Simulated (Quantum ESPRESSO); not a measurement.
**Band-structure run of Cd2TeSe (part 1 of 2)**

The run: band-structure run of Cd2TeSe (P-4m2, 4 atoms in the cell). Method and program: Kohn-Sham DFT of a periodic cell, r2SCAN, SG15 PBE 1.2, no spin polarisation (Quantum ESPRESSO 7.5).

The structure derives from a Materials Project entry.

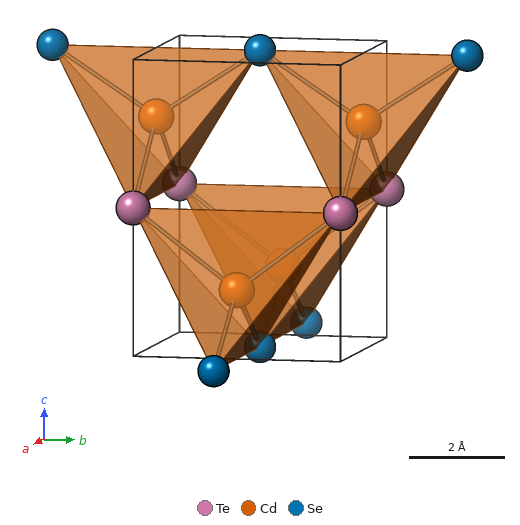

**Figure 1.** The structure (polyhedral view of the cell of the calculation, seen slightly off an axis; polyhedra are completed across the faces of the cell). An atom can appear more than once, as a periodic image.

### Results in brief

- outcome: converged
- space group (tolerance 0.01 Å): P-4m2 (115)
- electrons treated: 62
- free energy: −11085.2048 eV
- Fermi energy: 7.607 eV
- gap on the k-point mesh: 0.74 eV
- gap on the band path: 0.74 eV
- pressure: −0.29 GPa
- largest force (length of the vector): 0.042 eV/Å
- hardware: 2 threads of Intel Xeon (Granite Rapids), 16 GiB of memory available, shared host
- wall time: 7.2 min (CPU time 14 min)
- peak memory: 0.5 GiB

Further notes kept with the run: potentials made for another functional; eigenvalues not converged. Points of doubt noted for this run: potentials made for another functional.

### Input file
```
&CONTROL
  calculation = 'scf'
  prefix = 'pwscf'
  outdir = './tmp'
  pseudo_dir = './pseudo'
  tprnfor = .true.
  tstress = .true.
  disk_io = 'low'
/
&SYSTEM
  ibrav = 0
  celldm(1) = 8
  nat = 4
  ntyp = 3
  ecutwfc = 70
  nbnd = 42
  input_dft = 'r2scan'
  occupations = 'smearing'
  smearing = 'fd'
  degauss = 0.00367493
  nosym = .true.
/
&ELECTRONS
  conv_thr = 1d-08
  electron_maxstep = 120
  mixing_beta = 0.5
/
ATOMIC_SPECIES
Te   127.6000 Te_ONCV_PBE-1.2.upf
Cd   112.4140 Cd_ONCV_PBE-1.2.upf
Se    78.9710 Se_ONCV_PBE-1.2.upf
CELL_PARAMETERS alat
  1.0629361009144   0.0000000000000   0.0000000000000
  0.0000000000000   1.0629361009144   0.0000000000000
  0.0000000000000   0.0000000000000   1.4944032947877
ATOMIC_POSITIONS crystal
Te     0.0000000000    0.0000000000    0.5000000000
Cd     0.0000000000    0.5000000000    0.2323151000
Cd     0.5000000000    0.0000000000    0.7676849000
Se     0.5000000000    0.5000000000    0.0000000000
K_POINTS automatic
5 5 3 0 0 0
```

### File bands.in
```
&CONTROL
  calculation = 'bands'
  prefix = 'pwscf'
  outdir = './tmp'
  pseudo_dir = './pseudo'
  disk_io = 'low'
  verbosity = 'high'
/
&SYSTEM
  ibrav = 0
  celldm(1) = 8
  nat = 4
  ntyp = 3
  ecutwfc = 70
  nbnd = 42
  input_dft = 'r2scan'
  occupations = 'smearing'
  smearing = 'fd'
  degauss = 0.00367493
  nosym = .true.
/
&ELECTRONS
  conv_thr = 1d-08
  electron_maxstep = 120
  mixing_beta = 0.5
  diago_full_acc = .true.
  startingwfc = 'random'
/
ATOMIC_SPECIES
Te   127.6000 Te_ONCV_PBE-1.2.upf
Cd   112.4140 Cd_ONCV_PBE-1.2.upf
Se    78.9710 Se_ONCV_PBE-1.2.upf
CELL_PARAMETERS alat
  1.0629361009144   0.0000000000000   0.0000000000000
  0.0000000000000   1.0629361009144   0.0000000000000
  0.0000000000000   0.0000000000000   1.4944032947877
ATOMIC_POSITIONS crystal
Te     0.0000000000    0.0000000000    0.5000000000
Cd     0.0000000000    0.5000000000    0.2323151000
Cd     0.5000000000    0.0000000000    0.7676849000
Se     0.5000000000    0.5000000000    0.0000000000
K_POINTS crystal
60
 0.0000000000  0.0000000000  0.0000000000 1
 0.0000000000  0.0833333333  0.0000000000 1
 0.0000000000  0.1666666667  0.0000000000 1
 0.0000000000  0.2500000000  0.0000000000 1
 0.0000000000  0.3333333333  0.0000000000 1
 0.0000000000  0.4166666667  0.0000000000 1
 0.0000000000  0.5000000000  0.0000000000 1
 0.0833333333  0.5000000000  0.0000000000 1
 0.1666666667  0.5000000000  0.0000000000 1
 0.2500000000  0.5000000000  0.0000000000 1
 0.3333333333  0.5000000000  0.0000000000 1
 0.4166666667  0.5000000000  0.0000000000 1
 0.5000000000  0.5000000000  0.0000000000 1
 0.4444444444  0.4444444444  0.0000000000 1
 0.3888888889  0.3888888889  0.0000000000 1
 0.3333333333  0.3333333333  0.0000000000 1
 0.2777777778  0.2777777778  0.0000000000 1
 0.2222222222  0.2222222222  0.0000000000 1
 0.1666666667  0.1666666667  0.0000000000 1
 0.1111111111  0.1111111111  0.0000000000 1
 0.0555555556  0.0555555556  0.0000000000 1
 0.0000000000  0.0000000000  0.0000000000 1
 0.0000000000  0.0000000000  0.1250000000 1
 0.0000000000  0.0000000000  0.2500000000 1
 0.0000000000  0.0000000000  0.3750000000 1
 0.0000000000  0.0000000000  0.5000000000 1
 0.0000000000  0.0833333333  0.5000000000 1
 0.0000000000  0.1666666667  0.5000000000 1
 0.0000000000  0.2500000000  0.5000000000 1
 0.0000000000  0.3333333333  0.5000000000 1
 0.0000000000  0.4166666667  0.5000000000 1
 0.0000000000  0.5000000000  0.5000000000 1
 0.0714285714  0.5000000000  0.5000000000 1
 0.1428571429  0.5000000000  0.5000000000 1
 0.2142857143  0.5000000000  0.5000000000 1
 0.2857142857  0.5000000000  0.5000000000 1
 0.3571428571  0.5000000000  0.5000000000 1
 0.4285714286  0.5000000000  0.5000000000 1
 0.5000000000  0.5000000000  0.5000000000 1
 0.4500000000  0.4500000000  0.5000000000 1
 0.4000000000  0.4000000000  0.5000000000 1
 0.3500000000  0.3500000000  0.5000000000 1
 0.3000000000  0.3000000000  0.5000000000 1
 0.2500000000  0.2500000000  0.5000000000 1
 0.2000000000  0.2000000000  0.5000000000 1
 0.1500000000  0.1500000000  0.5000000000 1
 0.1000000000  0.1000000000  0.5000000000 1
 0.0500000000  0.0500000000  0.5000000000 1
 0.0000000000  0.0000000000  0.5000000000 1
 0.0000000000  0.5000000000  0.0000000000 1
 0.0000000000  0.5000000000  0.1000000000 1
 0.0000000000  0.5000000000  0.2000000000 1
 0.0000000000  0.5000000000  0.3000000000 1
 0.0000000000  0.5000000000  0.4000000000 1
 0.0000000000  0.5000000000  0.5000000000 1
 0.5000000000  0.5000000000  0.0000000000 1
 0.5000000000  0.5000000000  0.1250000000 1
 0.5000000000  0.5000000000  0.2500000000 1
 0.5000000000  0.5000000000  0.3750000000 1
 0.5000000000  0.5000000000  0.5000000000 1
```

Run as:
```bash
OMP_NUM_THREADS=1 mpirun -n 2 pw.x -nk 2 -in pw.in > pw.out
OMP_NUM_THREADS=1 mpirun -n 2 pw.x -nk 2 -in bands.in > bands.out
```

### Output
```
This program is part of the open-source Quantum ESPRESSO suite
     for quantum simulation of materials; please cite
         "P. Giannozzi et al., J. Phys.:Condens. Matter 21 395502 (2009);
         "P. Giannozzi et al., J. Phys.:Condens. Matter 29 465901 (2017);
         "P. Giannozzi et al., J. Chem. Phys. 152 154105 (2020);
          URL
     in publications or presentations arising from this work. More details at

     IMPORTANT: XC functional enforced from input :
     Exchange-correlation= R2SCAN
                           (   0   0   0   0   0 497 498)
     Any further DFT definition will be discarded
     Please, verify this is what you really want

     K-points division:     npool     =       2
     Subspace diagonalization in iterative solution of the eigenvalue problem:
     a serial algorithm will be used

     G-vector sticks info
     --------------------
     sticks:   dense  smooth     PW     G-vecs:    dense   smooth      PW
     Sum        1609    1609    437                68391    68391    9989

     Using Slab Decomposition

     bravais-lattice index     =            0
     lattice parameter (alat)  =       8.0000  a.u.
     unit-cell volume          =     864.4743 (a.u.)^3
     number of atoms/cell      =            4
     number of atomic types    =            3
     number of electrons       =        62.00
     number of Kohn-Sham states=           42
     kinetic-energy cutoff     =      70.0000  Ry
     charge density cutoff     =     280.0000  Ry
     scf convergence threshold =      1.0E-08
     mixing beta               =       0.5000
     number of iterations used =            8  plain     mixing
     Exchange-correlation= R2SCAN
                           (   0   0   0   0   0 497 498)

     celldm(1)=   8.000000  celldm(2)=   0.000000  celldm(3)=   0.000000
     celldm(4)=   0.000000  celldm(5)=   0.000000  celldm(6)=   0.000000

     crystal axes: (cart. coord. in units of alat)
               a(1) = (   1.062936   0.000000   0.000000 )
               a(2) = (   0.000000   1.062936   0.000000 )
               a(3) = (   0.000000   0.000000   1.494403 )

     reciprocal axes: (cart. coord. in units 2 pi/alat)
               b(1) = (  0.940790  0.000000  0.000000 )
               b(2) = (  0.000000  0.940790  0.000000 )
               b(3) = (  0.000000  0.000000  0.669163 )

     PseudoPot. # 1 for Te read from file:
     Te_ONCV_PBE-1.2.upf
     Pseudo is Norm-conserving, Zval = 16.0
     Generated using ONCVPSP code by D. R. Hamann
     Using radial grid of  602 points,  6 beta functions with:
                l(1) =   0
                l(2) =   0
                l(3) =   1
                l(4) =   1
                l(5) =   2
                l(6) =   2

     PseudoPot. # 2 for Cd read from file:
     Cd_ONCV_PBE-1.2.upf
     Pseudo is Norm-conserving, Zval = 20.0
     Generated using ONCVPSP code by D. R. Hamann
     Using radial grid of  602 points,  6 beta functions with:
                l(1) =   0
                l(2) =   0
                l(3) =   1
                l(4) =   1
                l(5) =   2
                l(6) =   2

     PseudoPot. # 3 for Se read from file:
     Se_ONCV_PBE-1.2.upf
     Pseudo is Norm-conserving, Zval =  6.0
     Generated using ONCVPSP code by D. R. Hamann
     Using radial grid of  602 points,  6 beta functions with:
                l(1) =   0
                l(2) =   0
                l(3) =   1
                l(4) =   1
                l(5) =   2
                l(6) =   2

     atomic species   valence    mass     pseudopotential
     Te               16.00   127.60000     Te( 1.00)
     Cd               20.00   112.41400     Cd( 1.00)
     Se                6.00    78.97100     Se( 1.00)

     No symmetry found

   Cartesian axes

     site n.     atom                  positions (alat units)
         1        Te     tau(   1) = (   0.0000000   0.0000000   0.7472016  )
         2        Cd     tau(   2) = (   0.0000000   0.5314681   0.3471725  )
         3        Cd     tau(   3) = (   0.5314681   0.0000000   1.1472308  )
         4        Se     tau(   4) = (   0.5314681   0.5314681   0.0000000  )

     number of k points=    38  Fermi-Dirac smearing, width (Ry)=  0.0037
                       cart. coord. in units 2pi/alat
        k(    1) = (   0.0000000   0.0000000   0.0000000), wk =   0.0266667
        k(    2) = (   0.0000000   0.0000000   0.2230545), wk =   0.0533333
        k(    3) = (   0.0000000   0.1881581   0.0000000), wk =   0.0533333
        k(    4) = (   0.0000000   0.1881581   0.2230545), wk =   0.0533333
        k(    5) = (   0.0000000   0.1881581  -0.2230545), wk =   0.0533333
        k(    6) = (   0.0000000   0.3763161   0.0000000), wk =   0.0533333
        k(    7) = (   0.0000000   0.3763161   0.2230545), wk =   0.0533333
        k(    8) = (   0.0000000   0.3763161  -0.2230545), wk =   0.0533333
        k(    9) = (   0.1881581   0.0000000   0.0000000), wk =   0.0533333
        k(   10) = (   0.1881581   0.0000000   0.2230545), wk =   0.0533333
        k(   11) = (   0.1881581   0.0000000  -0.2230545), wk =   0.0533333
        k(   12) = (   0.1881581   0.1881581   0.0000000), wk =   0.0533333
        k(   13) = (   0.1881581   0.1881581   0.2230545), wk =   0.0533333
        k(   14) = (   0.1881581   0.1881581  -0.2230545), wk =   0.0533333
        k(   15) = (   0.1881581   0.3763161   0.0000000), wk =   0.0533333
        k(   16) = (   0.1881581   0.3763161   0.2230545), wk =   0.0533333
        k(   17) = (   0.1881581   0.3763161  -0.2230545), wk =   0.0533333
        k(   18) = (   0.1881581  -0.3763161   0.0000000), wk =   0.0533333
        k(   19) = (   0.1881581  -0.3763161   0.2230545), wk =   0.0533333
        k(   20) = (   0.1881581  -0.3763161  -0.2230545), wk =   0.0533333
        k(   21) = (   0.1881581  -0.1881581   0.0000000), wk =   0.0533333
        k(   22) = (   0.1881581  -0.1881581   0.2230545), wk =   0.0533333
        k(   23) = (   0.1881581  -0.1881581  -0.2230545), wk =   0.0533333
        k(   24) = (   0.3763161   0.0000000   0.0000000), wk =   0.0533333
        k(   25) = (   0.3763161   0.0000000   0.2230545), wk =   0.0533333
        k(   26) = (   0.3763161   0.0000000  -0.2230545), wk =   0.0533333
        k(   27) = (   0.3763161   0.1881581   0.0000000), wk =   0.0533333
        k(   28) = (   0.3763161   0.1881581   0.2230545), wk =   0.0533333
        k(   29) = (   0.3763161   0.1881581  -0.2230545), wk =   0.0533333
        k(   30) = (   0.3763161   0.3763161   0.0000000), wk =   0.0533333
        k(   31) = (   0.3763161   0.3763161   0.2230545), wk =   0.0533333
        k(   32) = (   0.3763161   0.3763161  -0.2230545), wk =   0.0533333
        k(   33) = (   0.3763161  -0.3763161   0.0000000), wk =   0.0533333
        k(   34) = (   0.3763161  -0.3763161   0.2230545), wk =   0.0533333
        k(   35) = (   0.3763161  -0.3763161  -0.2230545), wk =   0.0533333
        k(   36) = (   0.3763161  -0.1881581   0.0000000), wk =   0.0533333
        k(   37) = (   0.3763161  -0.1881581   0.2230545), wk =   0.0533333
        k(   38) = (   0.3763161  -0.1881581  -0.2230545), wk =   0.0533333

     Dense  grid:    68391 G-vectors     FFT dimensions: (  45,  45,  64)

     WARNING: libxc functional with ID  497 depends
      on external parameters: check the user_guide of
      QE if you need to modify them or to check their
      default values.

     WARNING: libxc functional with ID  498 depends
      on external parameters: check the user_guide of
      QE if you need to modify them or to check their
      default values.

     Initial potential from superposition of free atoms

     starting charge      61.8744, renormalised to      62.0000
     Starting wfcs are random

     Self-consistent Calculation

     iteration #  1     ecut=    70.00 Ry     beta= 0.50
     Davidson diagonalization with overlap
     ethr =  1.00E-02,  avg # of iterations =  9.7

     total energy              =    -814.49151380 Ry
     estimated scf accuracy    <      79.15169749 Ry

     iteration #  2     ecut=    70.00 Ry     beta= 0.50
     Davidson diagonalization with overlap
     ethr =  1.00E-02,  avg # of iterations =  1.0

     total energy              =    -814.72978784 Ry
     estimated scf accuracy    <      19.39151535 Ry

     iteration #  3     ecut=    70.00 Ry     beta= 0.50
     Davidson diagonalization with overlap
     ethr =  1.00E-02,  avg # of iterations =  1.0

     total energy              =    -814.74467920 Ry
     estimated scf accuracy    <       0.09330706 Ry

     iteration #  4     ecut=    70.00 Ry     beta= 0.50
     Davidson diagonalization with overlap
     ethr =  1.50E-04,  avg # of iterations =  2.3

     total energy              =    -814.74725710 Ry
     estimated scf accuracy    <       0.00217768 Ry

     iteration #  5     ecut=    70.00 Ry     beta= 0.50
     Davidson diagonalization with overlap
     ethr =  3.51E-06,  avg # of iterations =  8.9

     total energy              =    -814.74750392 Ry
     estimated scf accuracy    <       0.00075164 Ry

     iteration #  6     ecut=    70.00 Ry     beta= 0.50
     Davidson diagonalization with overlap
     ethr =  1.21E-06,  avg # of iterations =  1.0

     total energy              =    -814.74752369 Ry
     estimated scf accuracy    <       0.00012512 Ry

     iteration #  7     ecut=    70.00 Ry     beta= 0.50
     Davidson diagonalization with overlap
     ethr =  2.02E-07,  avg # of iterations =  1.0

     total energy              =    -814.74752377 Ry
     estimated scf accuracy    <       0.00002864 Ry

     iteration #  8     ecut=    70.00 Ry     beta= 0.50
     Davidson diagonalization with overlap
     ethr =  4.62E-08,  avg # of iterations =  1.0

     total energy              =    -814.74752486 Ry
     estimated scf accuracy    <       0.00000126 Ry

     iteration #  9     ecut=    70.00 Ry     beta= 0.50
     Davidson diagonalization with overlap
     ethr =  2.04E-09,  avg # of iterations =  1.5

     total energy              =    -814.74752491 Ry
     estimated scf accuracy    <       0.00000014 Ry

     iteration # 10     ecut=    70.00 Ry     beta= 0.50
     Davidson diagonalization with overlap
     ethr =  2.29E-10,  avg # of iterations =  1.0

     total energy              =    -814.74752491 Ry
     estimated scf accuracy    <       0.00000007 Ry

     iteration # 11     ecut=    70.00 Ry     beta= 0.50
     Davidson diagonalization with overlap
     ethr =  1.16E-10,  avg # of iterations =  1.0

     End of self-consistent calculation

          k = 0.0000 0.0000 0.0000 (  8547 PWs)   bands (ev):

   -97.6991 -97.6991 -57.6624 -57.6623 -57.6567 -57.6565 -57.6466 -57.6466
   -28.0183 -28.0183 -28.0140 -27.9979 -27.9819  -5.6875  -3.9611  -1.1081
    -1.1081  -1.1020  -0.9353  -0.9071  -0.9071  -0.8115  -0.8103  -0.7652
    -0.4056   3.0926   5.3153   5.3153   7.1448   7.2087   7.2087   7.9510
    10.5091  10.6046  13.0058  13.0138  13.0138  15.9570  16.4956  17.2630
    17.2630  17.9897

          k = 0.0000 0.0000 0.2231 (  8548 PWs)   bands (ev):

   -97.6991 -97.6991 -57.6624 -57.6623 -57.6566 -57.6565 -57.6466 -57.6466
   -28.0183 -28.0183 -28.0140 -27.9979 -27.9819  -5.6644  -3.9787  -1.0653
    -1.0653  -1.0224  -0.9589  -0.9589  -0.9233  -0.8221  -0.8027  -0.7729
    -0.6561   3.8319   5.4940   5.6252   5.6252   6.7311   6.7311   9.7197
    10.7426  10.9139  11.9315  13.8442  13.8442  15.1964  15.5495  15.7817
    15.7817  17.8843

          k = 0.0000 0.1882 0.0000 (  8569 PWs)   bands (ev):

   -97.6991 -97.6991 -57.6624 -57.6623 -57.6566 -57.6565 -57.6466 -57.6466
   -28.0185 -28.0184 -28.0139 -27.9976 -27.9820  -5.6418  -3.9220  -1.0906
    -1.0725  -1.0321  -0.9615  -0.9285  -0.8751  -0.8139  -0.8072  -0.7787
    -0.3612   3.1551   4.7877   5.5065   5.6879   6.7008   7.1175   9.2312
    10.7624  11.7707  12.6482  13.2277  13.5258  15.6391  16.0718  16.1595
    16.6202  17.1285

          k = 0.0000 0.1882 0.2231 (  8549 PWs)   bands (ev):

   -97.6991 -97.6991 -57.6624 -57.6623 -57.6566 -57.6565 -57.6466 -57.6466
   -28.0185 -28.0183 -28.0139 -27.9976 -27.9820  -5.6259  -3.9319  -1.0651
    -1.0603  -0.9946  -0.9759  -0.9108  -0.8694  -0.8119  -0.8023  -0.7787
    -0.5724   3.5018   4.5821   5.5156   5.7569   6.7278   6.7644   9.6823
    10.8090  11.8936  12.8463  13.5814  13.6848  14.1026  14.9985  16.3117
    16.9201  17.2131

          k = 0.0000 0.1882-0.2231 (  8549 PWs)   bands (ev):

   -97.6991 -97.6991 -57.6624 -57.6623 -57.6566 -57.6565 -57.6466 -57.6466
   -28.0185 -28.0183 -28.0139 -27.9976 -27.9820  -5.6259  -3.9319  -1.0651
    -1.0603  -0.9946  -0.9759  -0.9108  -0.8694  -0.8119  -0.8023  -0.7787
    -0.5724   3.5018   4.5821   5.5156   5.7569   6.7278   6.7644   9.6823
    10.8090  11.8936  12.8463  13.5814  13.6848  14.1026  14.9985  16.3117
    16.9201  17.2131
```
